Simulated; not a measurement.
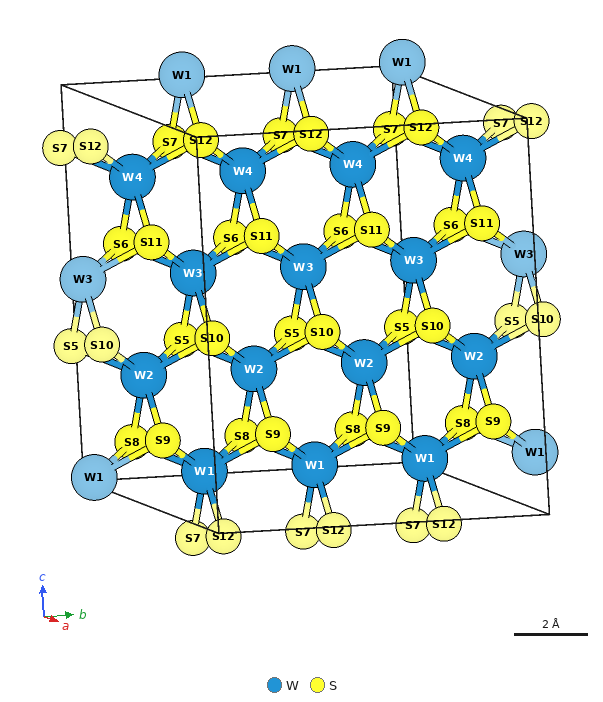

The input geometry of run A (ball-and-stick view of the 3 × 1 repeat of the cell, with the vacuum cut short, seen slightly off an axis; neighbours outside the cell are drawn fainter; atoms are numbered from 1 in the order of the input).

# WS₂: a failed or faulty run and its cure

System: WS₂ (P-6m2, 12 atoms in the cell).
Method of run A: DFT, PBEsol, plane waves, PAW, no spin polarisation.

The structure derives from a Materials Project entry. Some settings of this run were made unusual or wrong on purpose. Text and figures count atoms from 1; the logs count them from 0 in places.

### Input file, run A
```yaml
crystal:
  lattice:
    - [-1.5728881103, -2.7243221217, 16.9534210371]
    - [1.5728881103, -2.7243221217, 0.0]
    - [9.437328662, 5.4486442434, 0.0]
  atoms:
    - { symbol: W, position: [0.0, 0.5, 0.0833333333] }
    - { symbol: W, position: [0.0, 0.0, 0.3333333333] }
    - { symbol: W, position: [0.0, 0.5, 0.5833333333] }
    - { symbol: W, position: [0.0, 0.0, 0.8333333333] }
    - { symbol: S, position: [0.9075761486, 0.5462119257, 0.3935607038] }
    - { symbol: S, position: [0.9075761486, 0.0462119257, 0.6435607038] }
    - { symbol: S, position: [0.9075761486, 0.5462119257, 0.8935607038] }
    - { symbol: S, position: [0.9075761486, 0.0462119257, 0.1435607038] }
    - { symbol: S, position: [0.0924238514, 0.9537880743, 0.1897726295] }
    - { symbol: S, position: [0.0924238514, 0.4537880743, 0.4397726295] }
    - { symbol: S, position: [0.0924238514, 0.9537880743, 0.6897726295] }
    - { symbol: S, position: [0.0924238514, 0.4537880743, 0.9397726295] }
basis:
  ecutwfc: 420
kpoints:
  mp_grid: { grid: [1, 1, 1] }
hamiltonian:
  xc: pbesol
scf:
  occupations: { method: gaussian, width: 0.05 }
  max_iter: 100
output:
  forces: true
  eigenvalues: true
  stress: true
```

Launched with:
```bash
dft run input.yaml --threads 2 --pin off --max-ram 5120MiB --backend cpu --events-out ev --progress --plain --runs-dir out
```

Hardware: 2 threads of Intel Xeon (Granite Rapids), 192 GiB of memory available, shared host.

### Output, shortened to warnings, some set-up lines, iterations and results (run A)
```
Basis set: ecut = 420 eV, 11379 PW (Γ), exchange–correlation on 240×48×150 points (8 copies of the dense FFT grid, shifted against one another)
Symmetry: 8 space group operations
k-points: 1
Initial density: superposition of atomic densities (neutral atoms: chi_scale 0, normalization atom), corrected by the library's trained network
[...]
SCF iter   1: F=—  HF=-48107.562622 eV  |F-HF|=—  |Δ(HF+E_count)|=         —  Δρ=2.89e-2  dr2=9.85e0  ethr=1.77e-3  ⟨swp⟩=9.0  Hψ=294  notcnv=0
SCF iter   2: F=—  HF=-48106.427560 eV  |F-HF|=—  |Δ(HF+E_count)|=    1.14e0  Δρ=1.84e-2  dr2=3.93e0  ethr=1.77e-3  ⟨swp⟩=4.0  Hψ=141  notcnv=0  defer=4
SCF iter   3: F=—  HF=-48105.850217 eV  |F-HF|=—  |Δ(HF+E_count)|=   5.77e-1  Δρ=7.84e-3  dr2=2.88e-1  ethr=1.77e-3  ⟨swp⟩=3.0  Hψ=104  notcnv=0
SCF iter   4: F=—  HF=-48105.799303 eV  |F-HF|=—  |Δ(HF+E_count)|=   5.09e-2  Δρ=1.14e-3  dr2=9.86e-3  ethr=2.77e-4  ⟨swp⟩=2.0  Hψ=110  notcnv=0  defer=4
SCF iter   5: F=—  HF=-48105.802406 eV  |F-HF|=—  |Δ(HF+E_count)|=   3.10e-3  Δρ=3.16e-4  dr2=8.58e-4  ethr=9.48e-6  ⟨swp⟩=3.0  Hψ=105  notcnv=0  defer=4
SCF iter   6: F=—  HF=-48105.802549 eV  |F-HF|=—  |Δ(HF+E_count)|=   1.43e-4  Δρ=7.36e-5  dr2=1.38e-4  ethr=8.25e-7  ⟨swp⟩=2.0  Hψ=85  notcnv=0  defer=4
SCF iter   7: F=—  HF=-48105.802603 eV  |F-HF|=—  |Δ(HF+E_count)|=   5.48e-5  Δρ=9.01e-5  dr2=3.35e-4  ethr=1.33e-7  ⟨swp⟩=2.0  Hψ=92  notcnv=0  defer=4  recentre
SCF iter   8: F=—  HF=-48105.802591 eV  |F-HF|=—  |Δ(HF+E_count)|=   1.28e-5  Δρ=3.39e-5  dr2=2.43e-5  ethr=1.33e-7  ⟨swp⟩=2.0  Hψ=82  notcnv=0  defer=4
SCF iter   9: F=—  HF=-48105.802961 eV  |F-HF|=—  |Δ(HF+E_count)|=   3.71e-4  Δρ=6.08e-6  dr2=3.21e-7  ethr=2.34e-8  ⟨swp⟩=3.0  Hψ=100  notcnv=0  defer=4
SCF iter  10: F=-48105.802962 eV  HF=-48105.802962 eV  |F-HF|=7.87e-9  |Δ(HF+E_count)|=   2.81e-7  Δρ=1.37e-6  dr2=1.04e-8  ethr=9.62e-11  ⟨swp⟩=16.0  Hψ=354  notcnv=0
SCF 1 converged in 10 iterations: F = -48105.802962 eV  dr2 = 1.04e-8
SCF converged after 10 iterations
Free energy (F): -48105.802962 eV
Harris-Foulkes:  -48105.802962 eV  (|F-HF|=7.87e-9)
Internal energy: -48105.802962 eV  (E = F + TS)
E sigma→0 (E₀):  -48105.802962 eV
Fermi energy:    1.398367 eV
--- Per-component energies (eV) ---
  E_band       = -1844.636716
  E_kinetic    = 2688.403365
  E_local      = -50582.254224  (includes V_loc(G=0)·N_el)
  E_nonlocal   = 240.002217
  E_hartree    = 24009.927665
  E_xc         = -1834.684905
  E_vxc        = -1659.859819  (∫ρ·V_xc dr)
  E_paw        = -38419.487460  (= ΣΔE_a)
  E_vpaw       = -550.788980  (= ΣTr[D̂ρ^β])
  E_aug_tail   = -0.000264  (compensation charges beyond the density's cutoff)
  E_ewald      = 15790.907881
  E_core_change = 1.382763  (= ΣΔE_core)
  E_smearing   = -0.000000  (= −TS)
  E_closure    = 0.000000  (closes the sum)
  Σ components = -48105.802962   (vs F -48105.802962, Δ=0.00e0)
--- Forces (eV/Å), atoms counted from 1 ---
  atom   1  W     -0.52000855    -0.30022708     0.00000265
  atom   2  W     -0.52000855    -0.30022708     0.00000265
  atom   3  W     -0.52000855    -0.30022708     0.00000265
  atom   4  W     -0.52000855    -0.30022708     0.00000265
  atom   5  S      0.26001345     0.15011884     1.33010861
  atom   6  S      0.26001345     0.15011884     1.33010861
  atom   7  S      0.26001345     0.15011884     1.33010861
  atom   8  S      0.26001345     0.15011884     1.33010861
  atom   9  S      0.25999755     0.15010966    -1.33010795
  atom  10  S      0.25999755     0.15010966    -1.33010795
  atom  11  S      0.25999755     0.15010966    -1.33010795
  atom  12  S      0.25999755     0.15010966    -1.33010795
  max |Σ_I F_I| component: 1.33e-5 eV/Å
--- Stress (GPa, compression-positive) ---
        2.002999      -3.266396      -0.000006
       -3.266396       5.774709      -0.000003
       -0.000006      -0.000003      -4.596613
  P = ⅓ Tr σ = 1.0604 GPa (10.604 kbar)
```

Question: Diagnose this run and give a change of the input that cures it.

Answer: A setting was made wrong on purpose: one k-point for a small cell (`kpoints.mp_grid.grid`). One point cannot sample the zone of a small cell. The program still converged; that alone doesn't make its numbers results for the intended system.

A run of the same system that converges differs from this input as follows (lines with − go, lines with + come):
```diff
-  mp_grid: { grid: [1, 1, 1] }
+  mp_grid: { grid: [2, 9, 3] }
-  max_iter: 100
```

### Output, shortened to warnings, some set-up lines, iterations and results (run B)
```
Warning: crystal.symmetry: narrowed to the stabiliser of the k-point mesh — unitary ops 8 → 4; excluded 4 operations that carry a point of the 2×9×3 mesh (shift [0, 0, 0]) off the mesh (the run samples exactly the mesh kpoints.mp_grid names, as under crystal.symmetry.detect: false, and its converged state has the mesh's symmetry, not the crystal's; ε∞, the Born charges and the force constants of …
Basis set: ecut = 420 eV, 11379 PW (Γ), exchange–correlation on 240×48×150 points (8 copies of the dense FFT grid, shifted against one another)
Symmetry: 4 space group operations
k-points: 28 of 54 (time reversal used)
Initial density: superposition of atomic densities (neutral atoms: chi_scale 0, normalization atom), corrected by the library's trained network
[...]
SCF iter   1: F=—  HF=-48116.258729 eV  |F-HF|=—  |Δ(HF+E_count)|=         —  Δρ=5.80e-3  dr2=4.69e-1  ethr=1.77e-3  ⟨swp⟩=8.8  Hψ=9131  notcnv=0
SCF iter   2: F=—  HF=-48116.224405 eV  |F-HF|=—  |Δ(HF+E_count)|=   3.43e-2  Δρ=3.12e-3  dr2=1.13e-1  ethr=4.51e-4  ⟨swp⟩=3.1  Hψ=3174  notcnv=0  defer=148
SCF iter   3: F=—  HF=-48116.211468 eV  |F-HF|=—  |Δ(HF+E_count)|=   1.29e-2  Δρ=1.38e-3  dr2=6.10e-3  ethr=1.09e-4  ⟨swp⟩=2.0  Hψ=2561  notcnv=0  defer=64
SCF iter   4: F=—  HF=-48116.217902 eV  |F-HF|=—  |Δ(HF+E_count)|=   6.43e-3  Δρ=1.60e-4  dr2=2.03e-4  ethr=5.87e-6  ⟨swp⟩=3.2  Hψ=4138  notcnv=0  defer=64
SCF iter   5: F=—  HF=-48116.218003 eV  |F-HF|=—  |Δ(HF+E_count)|=   1.02e-4  Δρ=8.69e-5  dr2=5.23e-5  ethr=1.95e-7  ⟨swp⟩=2.0  Hψ=3100  notcnv=0  defer=64
SCF iter   6: F=—  HF=-48116.218235 eV  |F-HF|=—  |Δ(HF+E_count)|=   2.31e-4  Δρ=2.59e-5  dr2=3.29e-6  ethr=5.03e-8  ⟨swp⟩=3.0  Hψ=3960  notcnv=0  defer=64
SCF iter   7: F=—  HF=-48116.218236 eV  |F-HF|=—  |Δ(HF+E_count)|=   1.70e-6  Δρ=4.80e-6  dr2=2.36e-7  ethr=3.16e-9  ⟨swp⟩=2.0  Hψ=3100  notcnv=0  defer=64
SCF iter   8: F=—  HF=-48116.218236 eV  |F-HF|=—  |Δ(HF+E_count)|=   3.99e-8  Δρ=2.28e-6  dr2=2.12e-7  ethr=9.62e-11  ⟨swp⟩=12.1  Hψ=8770  notcnv=0
SCF iter   9: F=-48116.218236 eV  HF=-48116.218236 eV  |F-HF|=5.31e-9  |Δ(HF+E_count)|=   2.70e-8  Δρ=8.71e-7  dr2=1.06e-8  ethr=9.62e-11  ⟨swp⟩=4.0  Hψ=7068  notcnv=0
SCF 1 converged in 9 iterations: F = -48116.218236 eV  dr2 = 1.06e-8
SCF converged after 9 iterations
Free energy (F): -48116.218236 eV
Harris-Foulkes:  -48116.218236 eV  (|F-HF|=5.31e-9)
Internal energy: -48116.218236 eV  (E = F + TS)
E sigma→0 (E₀):  -48116.218236 eV
Fermi energy:    1.353442 eV
--- Per-component energies (eV) ---
  E_band       = -1855.910016
  E_kinetic    = 2667.812847
  E_local      = -50573.885559  (includes V_loc(G=0)·N_el)
  E_nonlocal   = 241.197552
  E_hartree    = 24009.063322
  E_xc         = -1834.560105
  E_vxc        = -1659.462709  (∫ρ·V_xc dr)
  E_paw        = -38418.136675  (= ΣΔE_a)
  E_vpaw       = -549.688499  (= ΣTr[D̂ρ^β])
  E_aug_tail   = -0.000261  (compensation charges beyond the density's cutoff)
  E_ewald      = 15790.907881
  E_core_change = 1.382763  (= ΣΔE_core)
  E_smearing   = -0.000000  (= −TS)
  E_closure    = -0.000000  (closes the sum)
  Σ components = -48116.218236   (vs F -48116.218236, Δ=0.00e0)
--- Forces (eV/Å), atoms counted from 1 ---
  atom   1  W      0.00017418     0.00010053    -0.00001582
  atom   2  W      0.00017418     0.00010053    -0.00001582
  atom   3  W      0.00017418     0.00010053    -0.00001582
  atom   4  W      0.00017418     0.00010053    -0.00001582
  atom   5  S     -0.00008697    -0.00005003     0.00174355
  atom   6  S     -0.00008697    -0.00005003     0.00174355
  atom   7  S     -0.00008697    -0.00005003     0.00174355
  atom   8  S     -0.00008697    -0.00005003     0.00174355
  atom   9  S     -0.00008705    -0.00005044    -0.00173928
  atom  10  S     -0.00008705    -0.00005044    -0.00173928
  atom  11  S     -0.00008705    -0.00005044    -0.00173928
  atom  12  S     -0.00008705    -0.00005044    -0.00173928
  max |Σ_I F_I| component: 4.62e-5 eV/Å
--- Stress (GPa, compression-positive) ---
       -0.006057      -0.000691       0.000002
       -0.000691      -0.005255       0.000005
        0.000002       0.000005      -0.005986
  P = ⅓ Tr σ = -0.0058 GPa (-0.058 kbar)
```

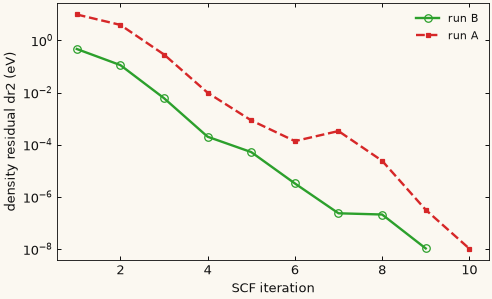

Convergence of the two runs: density residual dr2 against the SCF iteration. Run B takes 9 iterations in all, and run A takes 10.

### The two runs side by side

```tsv
quantity	run A	run B
outcome	converged	converged
free energy per atom (eV)	−4008.8169	−4009.6849
gap on the mesh (eV)	2.31	1.94
pressure (GPa)	1.06	−0.01
largest force (eV/Å)	1.364	0.002
SCF iterations	10	9
irreducible k-points	1	28
plane waves at Γ	11379	11379
wall time (shared host)	1.4 s	30 s
```

The free energy of run B is 867.9 meV per atom lower, which comes mainly from the change of mesh; a solver setting shouldn't move a converged energy. The gap on the mesh goes from 2.31 to 1.94 eV. The pressure goes from 1.06 to −0.01 GPa. The largest force goes from 1.364 to 0.002 eV/Å. The SCF takes 9 iterations against 10. The irreducible k-points go from 1 to 28.

Notes on run B: Warnings of the run: the k-point mesh lowers the symmetry that the run can use. Spin–orbit coupling is left out, which matters for W.
